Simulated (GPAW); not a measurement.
# HfO2 (Fm-3m) in GPAW: notebook

Aim: see how the results for HfO2 move with the level of theory and the settings. Levels: r2SCAN, LDA+U. Tasks: one-shot levels on a semilocal density, G0W0 quasiparticle levels.

Program: GPAW 26.7.0. These are calculated values, not measurements. Logs are shortened: lines on timing, memory, paths and dates and some standing lists are left out, and cuts for length are marked. The log counts tension as positive stress, the text compression.

## Step 1: The crystal as given

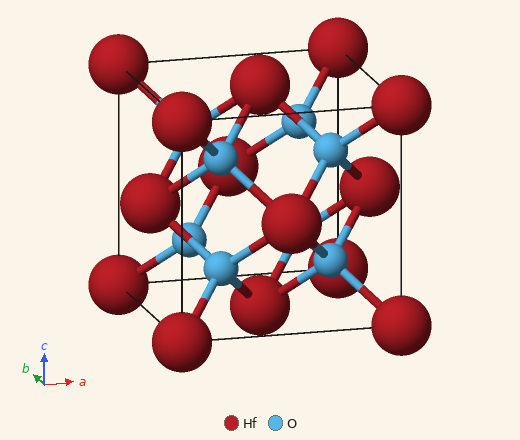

The structure, seen slightly off an axis (hafnium red, oxygen blue).

Measurements of this composition are mostly on another form, of space group No. 14.

## Step 2: One-shot levels on a semilocal density, r2SCAN (volume scaled by 1.04)

Input file run.py:

```python
import numpy as np
from ase import Atoms
from ase.dft.bandgap import bandgap
from ase.io import write
from ase.units import Ha
from gpaw import GPAW, PW
from gpaw.hybrids.energy import non_self_consistent_energy
from gpaw.new.pw.nschse import non_self_consistent_matrix_elements

atoms = Atoms(['Hf', 'O', 'O'],
              cell=[[0.0, 2.5911551753, 2.5911551753],
                    [2.5911551753, 0.0, 2.5911551753],
                    [2.5911551753, 2.5911551753, 0.0]],
              scaled_positions=[[0.0, 0.0, 0.0],
                                [0.75, 0.75, 0.75],
                                [0.25, 0.25, 0.25]],
              pbc=True)

calc = GPAW(mode=PW(550),
            xc='MGGA_X_R2SCAN+MGGA_C_R2SCAN',
            kpts={'size': (5, 5, 5), 'gamma': True},
            occupations={'name': 'fermi-dirac', 'width': 0.001},
            nbands=24,
            convergence={'density': 1e-06, 'bands': 22},
            maxiter=150,
            txt='gpaw.txt')
atoms.calc = calc
energy = atoms.get_potential_energy()
calc.write('gs.gpw')
write('result.traj', atoms)
print(f'Energy: {energy:.6f} eV')
print('Fermi level:', round(calc.get_fermi_level(), 4), 'eV')
print(f'Gap: {bandgap(calc)[0]:.4f} eV, direct: {bandgap(calc, direct=True)[0]:.4f} eV')

calc.write('wfs.gpw', mode='all')
eps = calc.eigenvalues()
free = calc.get_potential_energy(force_consistent=True)
semilocal_x = free + calc.get_xc_difference('MGGA_X_R2SCAN')  # without correlation
exact_x = non_self_consistent_energy(calc, 'EXX').sum()
h_x = non_self_consistent_matrix_elements(GPAW('wfs.gpw').dft, 'MGGA_X_R2SCAN')
h_exx = non_self_consistent_matrix_elements(GPAW('wfs.gpw').dft, 'EXX')
shift = np.einsum('sknn->skn', h_exx - h_x).real * Ha
np.savetxt('shift.dat', shift[..., :22].reshape((-1, 22)), fmt='%.4f')
occupied = eps < calc.get_fermi_level()
for name, a in {'r2SCAN0': 0.25, 'r2SCANh': 0.1, 'r2SCAN50': 0.5}.items():
    levels = (eps + a * shift)[..., :22]
    gap = levels[~occupied[..., :22]].min() - levels[occupied[..., :22]].max()
    print(f'{name}: share {a}, energy {free + a * (exact_x - semilocal_x):.6f} eV, gap {gap:.4f} eV')
```

Potentials or basis: GPAW PAW data sets (gpaw-data 1.2.1), pw.

Started as:

```
> OMP_NUM_THREADS=1 python run.py
```

gpaw.txt:

```text
__  _  _
 | _ |_)|_||  |
 |__||  | ||/\| - 26.7.0

Input parameters:
  mode=PW(ecut=550.0),
  convergence={'density': 1e-06, 'bands': 22},
  kpts=MonkhorstPack(size=(5, 5, 5), gamma=True),
  maxiter=150,
  nbands=24,
  occupations=Occupations(name='fermi-dirac', width=0.001),
  xc=XC(name='MGGA_X_R2SCAN+MGGA_C_R2SCAN')

Diagonalizing LCAO Hamiltonian
Converting LCAO to pw mode

                   O

           O

       Hf

Atoms  # Å, Bohr magnetons
|   | symbol |        x |        y |        z |    initial magnetic moments |
|---|--------|----------|----------|----------|-----------------------------|
| 0 |     Hf | 0.000000 | 0.000000 | 0.000000 | ( 0.0000,  0.0000,  0.0000) |
| 1 |      O | 3.886733 | 3.886733 | 3.886733 | ( 0.0000,  0.0000,  0.0000) |
| 2 |      O | 1.295578 | 1.295578 | 1.295578 | ( 0.0000,  0.0000,  0.0000) |

Unit cell  # Å
| periodic |        x |        y |        z |  lengths |    angles |
|----------|----------|----------|----------|----------|-----------|
|      yes | 0.000000 | 2.591155 | 2.591155 | 3.664447 | 60.000000 |
|      yes | 2.591155 | 0.000000 | 2.591155 | 3.664447 | 60.000000 |
|      yes | 2.591155 | 2.591155 | 0.000000 | 3.664447 | 60.000000 |

Number of symmetries: 48
Symmetry operations  # r_c * U_cc + t_c -> r_c
|    | kind |            matrix            |
|----|------|------------------------------|
|  0 |  σ   |  1, 0, 0,  1, 0,-1,  1,-1, 0 |
|  1 |  C2  |  1, 0, 0,  1,-1, 0,  1, 0,-1 |
|  2 |  E   |  1, 0, 0,  0, 1, 0,  0, 0, 1 |
|  3 |  σ   |  1, 0, 0,  0, 0, 1,  0, 1, 0 |
|  4 |  C4  |  1, 0,-1,  1, 0, 0,  1,-1, 0 |
|  5 |  S6  |  1, 0,-1,  1,-1, 0,  1, 0, 0 |
|  6 |  σ   |  1, 0,-1,  0, 1,-1,  0, 0,-1 |
|  7 |  C3  |  1, 0,-1,  0, 0,-1,  0, 1,-1 |
|  8 |  S6  |  1,-1, 0,  1, 0, 0,  1, 0,-1 |
|  9 |  C4  |  1,-1, 0,  1, 0,-1,  1, 0, 0 |
| 10 |  C3  |  1,-1, 0,  0,-1, 1,  0,-1, 0 |
| 11 |  σ   |  1,-1, 0,  0,-1, 0,  0,-1, 1 |
| 12 |  σ   |  0, 1, 0,  1, 0, 0,  0, 0, 1 |
| 13 |  C4  |  0, 1, 0,  0, 1,-1, -1, 1, 0 |
| 14 |  C3  |  0, 1, 0,  0, 0, 1,  1, 0, 0 |
| 15 |  S6  |  0, 1, 0, -1, 1, 0,  0, 1,-1 |
| 16 |  C2  |  0, 1,-1,  1, 0,-1,  0, 0,-1 |
| 17 |  σ   |  0, 1,-1,  0, 1, 0, -1, 1, 0 |
| 18 |  S4  |  0, 1,-1,  0, 0,-1,  1, 0,-1 |
| 19 |  C4  |  0, 1,-1, -1, 1, 0,  0, 1, 0 |
| 20 |  C3  |  0, 0, 1,  1, 0, 0,  0, 1, 0 |
| 21 |  σ   |  0, 0, 1,  0, 1, 0,  1, 0, 0 |
| 22 |  S6  |  0, 0, 1,  0,-1, 1, -1, 0, 1 |
| 23 |  C4  |  0, 0, 1, -1, 0, 1,  0,-1, 1 |
| 24 |  S4  |  0, 0,-1,  1, 0,-1,  0, 1,-1 |
| 25 |  C3  |  0, 0,-1,  0, 1,-1,  1, 0,-1 |
| 26 |  C2  |  0, 0,-1,  0,-1, 0, -1, 0, 0 |
| 27 |  S6  |  0, 0,-1, -1, 0, 0,  0,-1, 0 |
| 28 |  S4  |  0,-1, 1,  1,-1, 0,  0,-1, 0 |
| 29 |  C4  |  0,-1, 1,  0, 0, 1, -1, 0, 1 |
| 30 |  C2  |  0,-1, 1,  0,-1, 0,  1,-1, 0 |
| 31 |  σ   |  0,-1, 1, -1, 0, 1,  0, 0, 1 |
| 32 |  C3  |  0,-1, 0,  1,-1, 0,  0,-1, 1 |
| 33 |  S6  |  0,-1, 0,  0, 0,-1, -1, 0, 0 |
| 34 |  S4  |  0,-1, 0,  0,-1, 1,  1,-1, 0 |
| 35 |  C2  |  0,-1, 0, -1, 0, 0,  0, 0,-1 |
| 36 |  C2  | -1, 1, 0,  0, 1, 0,  0, 1,-1 |
| 37 |  S6  | -1, 1, 0,  0, 1,-1,  0, 1, 0 |
| 38 |  S4  | -1, 1, 0, -1, 0, 1, -1, 0, 0 |
| 39 |  C3  | -1, 1, 0, -1, 0, 0, -1, 0, 1 |
| 40 |  S6  | -1, 0, 1,  0, 0, 1,  0,-1, 1 |
| 41 |  C2  | -1, 0, 1,  0,-1, 1,  0, 0, 1 |
| 42 |  C3  | -1, 0, 1, -1, 1, 0, -1, 0, 0 |
| 43 |  S4  | -1, 0, 1, -1, 0, 0, -1, 1, 0 |
| 44 |  C2  | -1, 0, 0,  0, 0,-1,  0,-1, 0 |
| 45 |  i   | -1, 0, 0,  0,-1, 0,  0, 0,-1 |
| 46 |  σ   | -1, 0, 0, -1, 1, 0, -1, 0, 1 |
| 47 |  C2  | -1, 0, 0, -1, 0, 1, -1, 1, 0 |

BZ-sampling:
  Number of BZ points: 125
  Number of IBZ points: 10

  Monkhorst-Pack size: [5, 5, 5]
  Monkhorst-Pack shift: [0, 0, 0]

K-points  # in reciprocal-cell coordinates
|   |                                coordinates |     weight |
|---|--------------------------------------------|------------|
| 0 | (  0.00000000,   0.00000000,   0.00000000) | 0.00800000 |
| 1 | (  0.20000000,   0.20000000,   0.00000000) | 0.04800000 |
| 2 | (  0.20000000,   0.20000000,   0.20000000) | 0.06400000 |
| 3 | (  0.40000000,   0.20000000,  -0.20000000) | 0.19200000 |
| 4 | (  0.40000000,   0.20000000,   0.20000000) | 0.09600000 |
| 5 | (  0.40000000,   0.40000000,  -0.40000000) | 0.19200000 |
| 6 | (  0.40000000,   0.40000000,  -0.20000000) | 0.09600000 |
| 7 | (  0.40000000,   0.40000000,   0.00000000) | 0.04800000 |
| 8 | (  0.40000000,   0.40000000,   0.20000000) | 0.19200000 |
| 9 | (  0.40000000,   0.40000000,   0.40000000) | 0.06400000 |

Plane wave coefficients: 1031
Cutoff: 550.0 eV

Spin-components: 1 (collinear spins)
Bands:           24
Projectors:      16
Spin-degeneracy: 2
Datatype:        complex128

Parallelization:
  kpt:    1
  domain: 1
  band:   1

Density:
  Valence electrons: 24.0
  Components: 1
  Grid points: [20 20 20]
  Charge: 0.0  # |e|

Potential:
  Grid points: [20 20 20]

species:
  Hf:
    name:    Hafnium
    Z:       72.0
    valence: 12
    core:    60
    charge:  0.0  # [|e|]
    compensation charges:
      type: gauss
      rc: 0.41  # [Å]
      lmax: 2
    cutoffs:
      filter: 2.36  # [Å]
      core: 4.02  # [Å]
    projectors
    | kind |    occ | energy [eV] | rcut [Å] |
    |------|--------|-------------|----------|
    |   5s |  2.000 |     -66.831 |    1.397 |
    |   6s |  2.000 |      -5.097 |    1.397 |
    |   5p |  6.000 |     -35.599 |    1.307 |
    |   6p |  0.000 |      -1.401 |    1.307 |
    |   5d |  2.000 |      -2.699 |    1.334 |
    |    d |        |      24.513 |    1.334 |

    Using partial waves for Hf as LCAO basis

  O:
    name:    Oxygen
    Z:       8.0
    valence: 6
    core:    2
    charge:  0.0  # [|e|]
    compensation charges:
      type: gauss
      rc: 0.21  # [Å]
      lmax: 2
    cutoffs:
      filter: 1.17  # [Å]
      core: 0.83  # [Å]
    projectors
    | kind |    occ | energy [eV] | rcut [Å] |
    |------|--------|-------------|----------|
    |   2s |  2.000 |     -23.961 |    0.688 |
    |   2p |  4.000 |      -9.029 |    0.598 |
    |    s |        |       3.251 |    0.688 |
    |    p |        |      18.182 |    0.598 |
    |    d |        |       0.000 |    0.619 |

    Using partial waves for O as LCAO basis

Reference energy: -413967.819878  # eV

eigensolver:
  PPCG
  Converge bands: 22
  niter=2

density mixing:
  MSR1-Mixer
  Pratt-step length: 0.05
  Maximum mixing coefficient: 0.75
  Old densities: 10
  SVD Regularization: 0.005
  Good broyden scale: 1.0
  Trust region scale: 1.0
  Backstep threshold: 4.0
  History deletion threshold: 6.0
  Fourier metric: weight=20.0, sigma=0.015

occupation numbers:
  Fermi-Dirac:
    width: 0.0010  # eV

poisson solver:
  ecut: 4400.0  # eV

xc functional:
  name: MGGA_X_R2SCAN+MGGA_C_R2SCAN with 2 nearest neighbor stencil

convergence criteria:
- Maximum integral of absolute [dens]ity change: 1e-06 electrons / valence electron
- Maximum [total energy] change in last 3 cyles: 0.0005 eV / valence electron
- Maximum integral of absolute [eigenst]ate change: 4e-08 eV^2 / valence electron
maximum number of iterations: 150

SCF iterations
|iter     | |      energy | eigst |  dens |
|---------|-|-------------|-------|-------|
|iter:   1| |  -54.988015 | +1.95 |       |
|iter:   2| |  -46.059941 | +0.03 | -0.80 |
|iter:   3| |  -43.816066 | +0.04 | -0.84 |
|iter:   4| |  -43.446023 | -1.01 | -1.24 |
|iter:   5| |  -43.458387 | -2.10 | -1.66 |
|iter:   6| |  -43.455279 | -3.00 | -2.39 |
|iter:   7| |  -43.455299c| -4.73 | -3.07 |
|iter:   8| |  -43.455303c| -6.03 | -3.71 |
|iter:   9| |  -43.455303c| -6.92 | -4.33 |
|iter:  10| |  -43.455303c| -7.73c| -5.57 |
|iter:  11| |  -43.455303c| -8.47c| -5.94 |
|iter:  12| |  -43.455303c| -8.84c| -6.84c|

Converged in 12 steps
Energy contributions relative to reference atoms: (reference = -413967.819878)

Energy contributions:
  Kinetic:          13.911384
  Coulomb:         -18.035217
  Zero:             -0.137066
  External:          0.000000
  Xc:              -39.194402
  Entropy:          -0.000000
  Spinorbit:         0.000000
  ----------------------------
  Free energy:     -43.455303
  Extrapolated:    -43.455303

dipole moment: (-18.858477, -18.858477, -18.858477)  # |e|*Ang

Fermi level: 8.581
Eigenvalues  # (at kpt = [0.000, 0.000, 0.000])
| band index |      eig [eV] | occ [0-2] |
|------------|---------------|-----------|
|          0 |       -55.844 |     2.000 |
|        ... |               |           |
|          4 |       -12.037 |     2.000 |
|          5 |        -9.367 |     2.000 |
|          6 |         2.235 |     2.000 |
|          7 |         2.236 |     2.000 |
|          8 |         2.236 |     2.000 |
|          9 |         6.684 |     2.000 |
[... 8 lines left out ...]
|         18 |        21.725 |     0.000 |
|         19 |        21.725 |     0.000 |
|        ... |               |           |
|         23 |        32.130 |     0.000 |

Gap: 4.387 eV
Transition (v -> c):
  (s=0, k=6, n=11, [0.40, 0.40, -0.20]) -> (s=0, k=0, n=12, [0.00, 0.00, 0.00])
Direct/indirect transitions are different
Direct gap: 4.652 eV
Transition at: (s=0, k=6, n=11, [0.40, 0.40, -0.20])
# Writing to gs.gpw (mode='')

# Writing to wfs.gpw (mode='all')
```

Run time: 3.4 min. Hardware: 1 thread of Arm Neoverse V1, shared host; peak memory 0.56 GiB.

What came out:

```
Free energy            : -43.4553 eV
Band gap on the k mesh : 4.39 eV, indirect (least direct gap 4.65 eV)
```

Levels at points of the mesh, in eV from the valence-band top:
```tsv
k point	band 10	band 11	band 12	band 13	band 14	band 15
(0.00, 0.00, 0.00)	-0.41	-0.41	-0.41	4.39	4.39	6.14
```

Band gaps from one-shot exact exchange on these states (eV): r2scan0 6.76, r2scanh 5.35, r2scan50 9.09

Caveat: the k mesh is coarse; energy and the plain gap are those of the semilocal run; the hybrids' values are one shot on its orbitals and mesh; spin-orbit coupling is left out, which moves the levels of the heavy elements; an odd mesh through Γ misses points on the zone boundary, where band edges often lie.

(Continued in part 2 of 2.)
